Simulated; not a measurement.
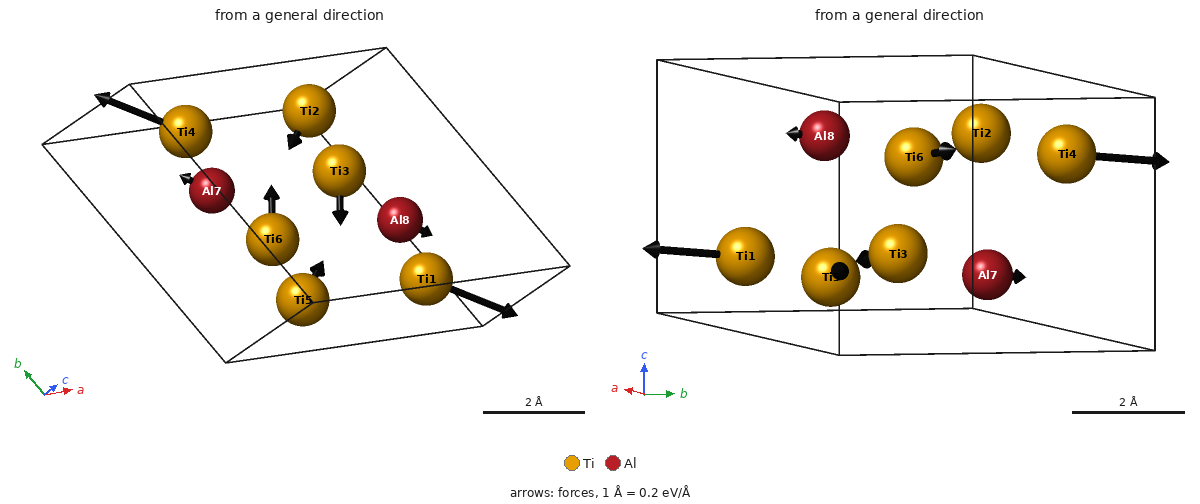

An orthographic spheres-only view of the structure, from two general directions. Lines trace the edges of the simulation cell. The arrows are the computed forces on the atoms.

System: Ti3Al. Method used: DFT PBEsol, scalar-relativistic, plane waves, PAW. It ran with a cutoff energy of 420 eV, k-mesh 12×12×10, Gaussian smearing of 0.15 eV, no spin polarisation.

> Do the forces show a relaxed structure?

No. The atoms still feel forces of up to about 0.31 eV/Å, far above a usual threshold of 0.01 to 0.03 eV/Å.

> Where does the largest force act?

Ti1 and Ti4, about 0.31 eV/Å.

Origin of the cell: a structure as deposited in the Crystallography Open Database. The cell was then strained or its atoms displaced on purpose. A calculation with the program used it as input.

The PBEsol single point behind this (8 atoms in its input) took 3.4 min on 2 threads of Intel Xeon at 2.5 GHz (Skylake/Cascade Lake), with a peak memory of 1.8 GiB. The host was shared, and the program was a development build.
